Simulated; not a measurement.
## GaN: a failed or faulty run and its cure

System: GaN (P6₃mc, 36 atoms in the cell).
Method of the first run: DFT, LDA, plane waves, PAW, Ueff = 20 eV on N p, no spin polarisation.

The structure derives from a Materials Project entry. Some settings of this run were made unusual or wrong on purpose. Text and figures count atoms from 1; the logs count them from 0 in places.

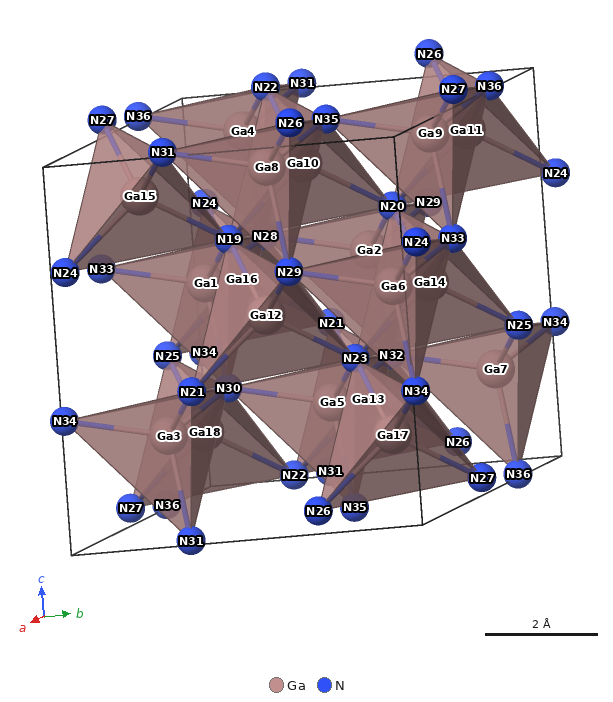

The structure as given in the input (polyhedral view of the cell of the calculation, seen slightly off an axis; polyhedra are completed across the faces of the cell; atoms are numbered from 1 in the order of the input).

### The input, the first run
```yaml
crystal:
  lattice:
    - [4.7276984762, -2.7295379879, 5.1384824027]
    - [0.0, 5.4590759758, 5.1384824027]
    - [-4.7276984762, -2.7295379879, 5.1384824027]
  atoms:
    - { symbol: Ga, position: [0.6108769884, 0.2775436551, 0.6108769884] }
    - { symbol: Ga, position: [0.2775436551, 0.6108769884, 0.6108769884] }
    - { symbol: Ga, position: [0.9442103218, 0.2775436551, 0.2775436551] }
    - { symbol: Ga, position: [0.2775436551, 0.2775436551, 0.9442103218] }
    - { symbol: Ga, position: [0.6108769884, 0.6108769884, 0.2775436551] }
    - { symbol: Ga, position: [0.9442103218, 0.9442103218, 0.6108769884] }
    - { symbol: Ga, position: [0.2775436551, 0.9442103218, 0.2775436551] }
    - { symbol: Ga, position: [0.9442103218, 0.6108769884, 0.9442103218] }
    - { symbol: Ga, position: [0.6108769884, 0.9442103218, 0.9442103218] }
    - { symbol: Ga, position: [0.5553214329, 0.5553214329, 0.8886547662] }
    - { symbol: Ga, position: [0.2219880995, 0.8886547662, 0.8886547662] }
    - { symbol: Ga, position: [0.8886547662, 0.5553214329, 0.5553214329] }
    - { symbol: Ga, position: [0.2219880995, 0.5553214329, 0.2219880995] }
    - { symbol: Ga, position: [0.5553214329, 0.8886547662, 0.5553214329] }
    - { symbol: Ga, position: [0.8886547662, 0.2219880995, 0.8886547662] }
    - { symbol: Ga, position: [0.2219880995, 0.2219880995, 0.5553214329] }
    - { symbol: Ga, position: [0.8886547662, 0.8886547662, 0.2219880995] }
    - { symbol: Ga, position: [0.5553214329, 0.2219880995, 0.2219880995] }
    - { symbol: "N", position: [0.7363452338, 0.4030119005, 0.7363452338] }
    - { symbol: "N", position: [0.4030119005, 0.7363452338, 0.7363452338] }
    - { symbol: "N", position: [0.0696785671, 0.4030119005, 0.4030119005] }
    - { symbol: "N", position: [0.4030119005, 0.4030119005, 0.0696785671] }
    - { symbol: "N", position: [0.7363452338, 0.7363452338, 0.4030119005] }
    - { symbol: "N", position: [0.0696785671, 0.0696785671, 0.7363452338] }
    - { symbol: "N", position: [0.4030119005, 0.0696785671, 0.4030119005] }
    - { symbol: "N", position: [0.0696785671, 0.7363452338, 0.0696785671] }
    - { symbol: "N", position: [0.7363452338, 0.0696785671, 0.0696785671] }
    - { symbol: "N", position: [0.3474563449, 0.3474563449, 0.6807896782] }
    - { symbol: "N", position: [0.0141230116, 0.6807896782, 0.6807896782] }
    - { symbol: "N", position: [0.6807896782, 0.3474563449, 0.3474563449] }
    - { symbol: "N", position: [0.0141230116, 0.3474563449, 0.0141230116] }
    - { symbol: "N", position: [0.3474563449, 0.6807896782, 0.3474563449] }
    - { symbol: "N", position: [0.6807896782, 0.0141230116, 0.6807896782] }
    - { symbol: "N", position: [0.0141230116, 0.0141230116, 0.3474563449] }
    - { symbol: "N", position: [0.6807896782, 0.6807896782, 0.0141230116] }
    - { symbol: "N", position: [0.3474563449, 0.0141230116, 0.0141230116] }
basis:
  ecutwfc: 420
  xc_grid: 2
kpoints:
  mp_grid: { grid: [2, 2, 2], shift: [0.5, 0.5, 0.5] }
hamiltonian:
  xc: lda
  hubbard: { sites: [{ species: "N", l: p, u_eff: 20.0 }] }
scf:
  occupations: { method: gaussian, width: 0.01 }
  max_iter: 75
output:
  forces: true
  eigenvalues: true
  stress: true
```

Launched with:
```bash
dft run input.yaml --threads 4 --pin off --max-ram 8192MiB --backend cpu --events-out ev --progress --plain --runs-dir out
```

Hardware: 4 threads of AMD EPYC (Zen 3), 189 GiB of memory available, shared host.

### Output, shortened to warnings, some set-up lines, iterations and results (the first run)
```
Basis set: ecut = 420 eV, 7793 PW (Γ), exchange–correlation on 108×108×108 points (8 copies of the dense FFT grid, shifted against one another)
Symmetry: 54 space group operations
k-points: 2 of 8 (time reversal used)
Initial density: superposition of atomic densities (chi_scale 0.1, normalization cell, long waves of neutral atoms under a Hubbard term (reshape's long-wave potential 0.00 eV rms, cloud 1.93 Å wide))
[...]
SCF iter   1: F=—  HF=-73219.515149 eV  |F-HF|=—  |Δ(HF+E_count)|=         —  Δρ=9.99e-2  dr2=3.88e1  ethr=3.10e-3  ⟨swp⟩=6.0  Hψ=1324  notcnv=0  defer=2
SCF iter   2: F=—  HF=-73266.020666 eV  |F-HF|=—  |Δ(HF+E_count)|=    4.65e1  Δρ=7.04e-2  dr2=2.19e1  ethr=3.10e-3  ⟨swp⟩=2.0  Hψ=791  notcnv=0  defer=59
SCF iter   3: F=—  HF=-73282.940448 eV  |F-HF|=—  |Δ(HF+E_count)|=    1.69e1  Δρ=2.80e-2  dr2=1.81e0  ethr=3.10e-3  ⟨swp⟩=3.5  Hψ=955  notcnv=0  defer=63
SCF iter   4: F=—  HF=-73283.043347 eV  |F-HF|=—  |Δ(HF+E_count)|=   1.03e-1  Δρ=9.39e-3  dr2=2.02e-1  ethr=5.59e-4  ⟨swp⟩=3.0  Hψ=732  notcnv=0  defer=63
SCF iter   5: F=—  HF=-73283.031084 eV  |F-HF|=—  |Δ(HF+E_count)|=   1.23e-2  Δρ=3.86e-3  dr2=7.37e-2  ethr=6.24e-5  ⟨swp⟩=3.5  Hψ=739  notcnv=0  defer=59
SCF iter   6: F=—  HF=-73283.025073 eV  |F-HF|=—  |Δ(HF+E_count)|=   6.01e-3  Δρ=8.13e-4  dr2=3.12e-3  ethr=2.28e-5  ⟨swp⟩=2.5  Hψ=521  notcnv=0  defer=59
SCF iter   7: F=—  HF=-73283.025998 eV  |F-HF|=—  |Δ(HF+E_count)|=   9.24e-4  Δρ=1.89e-4  dr2=1.54e-4  ethr=9.63e-7  ⟨swp⟩=2.0  Hψ=491  notcnv=0  defer=59
SCF iter   8: F=—  HF=-73283.025997 eV  |F-HF|=—  |Δ(HF+E_count)|=   8.17e-7  Δρ=3.05e-5  dr2=3.18e-6  ethr=4.75e-8  ⟨swp⟩=2.5  Hψ=661  notcnv=0  defer=59
SCF iter   9: F=—  HF=-73283.025406 eV  |F-HF|=—  |Δ(HF+E_count)|=   5.91e-4  Δρ=4.13e-6  dr2=6.15e-8  ethr=3.09e-11  ⟨swp⟩=10.0  Hψ=2113  notcnv=0
SCF iter  10: F=-73283.025406 eV  HF=-73283.025406 eV  |F-HF|=5.46e-8  |Δ(HF+E_count)|=   1.83e-8  Δρ=2.56e-6  dr2=1.52e-8  ethr=1.90e-11  ⟨swp⟩=2.5  Hψ=1357  notcnv=0
SCF 1 converged in 10 iterations: F = -73283.025406 eV  dr2 = 1.52e-8
SCF converged after 10 iterations
Free energy (F): -73283.025406 eV
Harris-Foulkes:  -73283.025406 eV  (|F-HF|=5.46e-8)
Internal energy: -73283.025406 eV  (E = F + TS)
E sigma→0 (E₀):  -73283.025406 eV
Fermi energy:    9.630970 eV
--- Per-component energies (eV) ---
  E_band       = -525.138330
  E_kinetic    = 4599.946198
  E_local      = -34939.757470  (includes V_loc(G=0)·N_el)
  E_nonlocal   = 8665.973230
  E_hartree    = 16106.195182
  E_xc         = -2284.392311
  E_vxc        = -2400.456394  (∫ρ·V_xc dr)
  E_hubbard    = 169.747799  (on-site DFT+U / exact-exchange correction)
  E_vhub       = -529.550286  (the Hubbard potential's part of the band-sum identity)
  E_paw        = -36756.331656  (= ΣΔE_a)
  E_vpaw       = -8133.682418  (= ΣTr[D̂ρ^β])
  E_aug_tail   = 0.000566  (compensation charges beyond the density's cutoff)
  E_ewald      = -28876.960374
  E_core_change = 32.553431  (= ΣΔE_core)
  E_smearing   = -0.000000  (= −TS)
  E_closure    = -0.000000  (closes the sum)
  Σ components = -73283.025406   (vs F -73283.025406, Δ=0.00e0)
--- Forces (eV/Å), atoms counted from 1 ---
  atom   1  Ga    -0.00000000    -0.00000000    -0.11052452
  atom   2  Ga    -0.00000000    -0.00000000    -0.11052452
  atom   3  Ga    -0.00000000    -0.00000000    -0.11052452
  atom   4  Ga    -0.00000000    -0.00000000    -0.11052452
  atom   5  Ga    -0.00000000    -0.00000000    -0.11052452
  atom   6  Ga    -0.00000000    -0.00000000    -0.11052452
  atom   7  Ga    -0.00000000    -0.00000000    -0.11052452
  atom   8  Ga    -0.00000000    -0.00000000    -0.11052452
  atom   9  Ga    -0.00000000    -0.00000000    -0.11052452
  atom  10  Ga    -0.00000000    -0.00000000    -0.11075798
  atom  11  Ga    -0.00000000    -0.00000000    -0.11075798
  atom  12  Ga    -0.00000000    -0.00000000    -0.11075798
  atom  13  Ga    -0.00000000     0.00000000    -0.11075798
  atom  14  Ga    -0.00000000     0.00000000    -0.11075798
  atom  15  Ga    -0.00000000     0.00000000    -0.11075798
  atom  16  Ga    -0.00000000    -0.00000000    -0.11075798
  atom  17  Ga    -0.00000000     0.00000000    -0.11075798
  atom  18  Ga    -0.00000000    -0.00000000    -0.11075798
  atom  19  N      0.00000000    -0.00000000     0.11059258
  atom  20  N      0.00000000    -0.00000000     0.11059258
  atom  21  N      0.00000000    -0.00000000     0.11059258
  atom  22  N      0.00000000    -0.00000000     0.11059258
  atom  23  N      0.00000000    -0.00000000     0.11059258
  atom  24  N      0.00000000    -0.00000000     0.11059258
  atom  25  N      0.00000000    -0.00000000     0.11059258
  atom  26  N      0.00000000     0.00000000     0.11059258
  atom  27  N      0.00000000    -0.00000000     0.11059258
[...]
```

What went wrong, and how is the input to be mended?

Answer. This input holds a deliberate fault: an enormous or negative U (`hamiltonian.hubbard`). Such a U lies far outside the physical range. The run converged all the same; its numbers are those of the faulty input and shouldn't be used.

A run of the same system that converges differs from this input as follows (lines with − go, lines with + come):
```diff
-  hubbard: { sites: [{ species: "N", l: p, u_eff: 20.0 }] }
-  max_iter: 75
```

### Output, shortened to warnings, some set-up lines, iterations and results (the second run)
```
Basis set: ecut = 420 eV, 7793 PW (Γ), exchange–correlation on 108×108×108 points (8 copies of the dense FFT grid, shifted against one another)
Symmetry: 54 space group operations
k-points: 2 of 8 (time reversal used)
Initial density: superposition of atomic densities (neutral atoms: chi_scale 0, normalization atom), corrected by the library's trained network
[...]
SCF iter   1: F=—  HF=-73477.890075 eV  |F-HF|=—  |Δ(HF+E_count)|=         —  Δρ=1.34e-2  dr2=6.70e-1  ethr=1.77e-3  ⟨swp⟩=6.0  Hψ=1457  notcnv=0
SCF iter   2: F=—  HF=-73477.696791 eV  |F-HF|=—  |Δ(HF+E_count)|=   1.93e-1  Δρ=3.62e-3  dr2=3.03e-2  ethr=2.07e-4  ⟨swp⟩=2.0  Hψ=553  notcnv=0  defer=56
SCF iter   3: F=—  HF=-73477.688327 eV  |F-HF|=—  |Δ(HF+E_count)|=   8.46e-3  Δρ=1.59e-3  dr2=4.85e-3  ethr=9.35e-6  ⟨swp⟩=2.0  Hψ=464  notcnv=0  defer=34
SCF iter   4: F=—  HF=-73477.686642 eV  |F-HF|=—  |Δ(HF+E_count)|=   1.69e-3  Δρ=1.18e-4  dr2=3.23e-5  ethr=1.50e-6  ⟨swp⟩=2.0  Hψ=454  notcnv=0  defer=34
SCF iter   5: F=—  HF=-73477.685960 eV  |F-HF|=—  |Δ(HF+E_count)|=   6.82e-4  Δρ=4.29e-5  dr2=5.80e-6  ethr=9.97e-9  ⟨swp⟩=2.0  Hψ=664  notcnv=0  defer=34
SCF iter   6: F=—  HF=-73477.685955 eV  |F-HF|=—  |Δ(HF+E_count)|=   4.70e-6  Δρ=1.26e-5  dr2=5.02e-7  ethr=1.79e-9  ⟨swp⟩=2.0  Hψ=663  notcnv=0  defer=34
SCF iter   7: F=-73477.685955 eV  HF=-73477.685955 eV  |F-HF|=1.89e-10  |Δ(HF+E_count)|=   1.36e-8  Δρ=4.05e-6  dr2=7.25e-8  ethr=3.09e-11  ⟨swp⟩=9.0  Hψ=1607  notcnv=0
SCF 1 converged in 7 iterations: F = -73477.685955 eV  dr2 = 7.25e-8
SCF converged after 7 iterations
Free energy (F): -73477.685955 eV
Harris-Foulkes:  -73477.685955 eV  (|F-HF|=1.89e-10)
Internal energy: -73477.685955 eV  (E = F + TS)
E sigma→0 (E₀):  -73477.685955 eV
Fermi energy:    11.399269 eV
--- Per-component energies (eV) ---
  E_band       = -80.281724
  E_kinetic    = 4465.149982
  E_local      = -34732.079119  (includes V_loc(G=0)·N_el)
  E_nonlocal   = 8599.326446
  E_hartree    = 15974.634858
  E_xc         = -2308.258321
  E_vxc        = -2424.945160  (∫ρ·V_xc dr)
  E_paw        = -36632.053150  (= ΣΔE_a)
  E_vpaw       = -7937.038865  (= ΣTr[D̂ρ^β])
  E_aug_tail   = 0.000292  (compensation charges beyond the density's cutoff)
  E_ewald      = -28876.960374
  E_core_change = 32.553431  (= ΣΔE_core)
  E_smearing   = -0.000000  (= −TS)
  E_closure    = 0.000000  (closes the sum)
  Σ components = -73477.685955   (vs F -73477.685955, Δ=0.00e0)
--- Forces (eV/Å), atoms counted from 1 ---
  atom   1  Ga     0.00000000    -0.00000000     0.00049704
  atom   2  Ga     0.00000000    -0.00000000     0.00049704
  atom   3  Ga     0.00000000    -0.00000000     0.00049704
  atom   4  Ga     0.00000000    -0.00000000     0.00049704
  atom   5  Ga     0.00000000    -0.00000000     0.00049704
  atom   6  Ga     0.00000000    -0.00000000     0.00049704
  atom   7  Ga     0.00000000    -0.00000000     0.00049704
  atom   8  Ga     0.00000000    -0.00000000     0.00049704
  atom   9  Ga     0.00000000    -0.00000000     0.00049704
  atom  10  Ga     0.00000000     0.00000000     0.00000035
  atom  11  Ga    -0.00000000     0.00000000     0.00000035
  atom  12  Ga     0.00000000     0.00000000     0.00000035
  atom  13  Ga     0.00000000     0.00000000     0.00000035
  atom  14  Ga     0.00000000     0.00000000     0.00000035
  atom  15  Ga     0.00000000     0.00000000     0.00000035
  atom  16  Ga    -0.00000000     0.00000000     0.00000035
  atom  17  Ga     0.00000000     0.00000000     0.00000035
  atom  18  Ga    -0.00000000     0.00000000     0.00000035
  atom  19  N     -0.00000000    -0.00000000    -0.00175887
  atom  20  N      0.00000000    -0.00000000    -0.00175887
  atom  21  N     -0.00000000    -0.00000000    -0.00175887
  atom  22  N      0.00000000    -0.00000000    -0.00175887
  atom  23  N      0.00000000    -0.00000000    -0.00175887
  atom  24  N      0.00000000    -0.00000000    -0.00175887
  atom  25  N      0.00000000    -0.00000000    -0.00175887
  atom  26  N     -0.00000000    -0.00000000    -0.00175887
  atom  27  N      0.00000000    -0.00000000    -0.00175887
  atom  28  N      0.00000000     0.00000000     0.00126469
  atom  29  N     -0.00000000     0.00000000     0.00126469
  atom  30  N      0.00000000     0.00000000     0.00126469
[...]
```

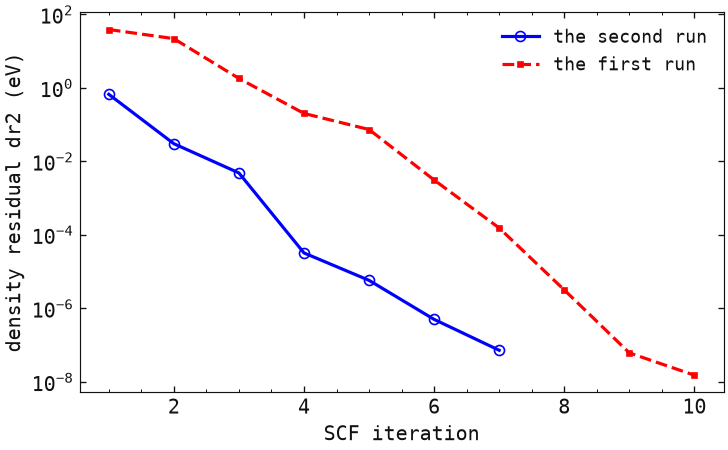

Convergence of the two runs: density residual dr2 against the SCF iteration. The second run takes 7 iterations in all, and the first run takes 10.

### The two runs side by side

```csv
quantity,the first run,the second run
outcome,converged,converged
free energy per atom (eV),−2035.6396,−2041.0468
gap on the mesh (eV),7.74,3.45
pressure (GPa),−22.12,0.01
largest force (eV/Å),0.111,0.002
SCF iterations,10,7
irreducible k-points,2,2
plane waves at Γ,7793,7793
wall time (shared host),20 s,11 s
```

The total energies belong to different models, so their difference says nothing on which is more stable or more accurate. The gap on the mesh goes from 7.74 to 3.45 eV. The pressure goes from −22.12 to 0.01 GPa. The largest force goes from 0.111 to 0.002 eV/Å. U penalises partly filled orbitals: filled states of the shell move down and empty ones up, so the larger U gives the wider gap. The SCF takes 7 iterations against 10. On the same kind of shared host the second run took about 0.54 times as long. The two runs start from different initial densities, which also moves the count.
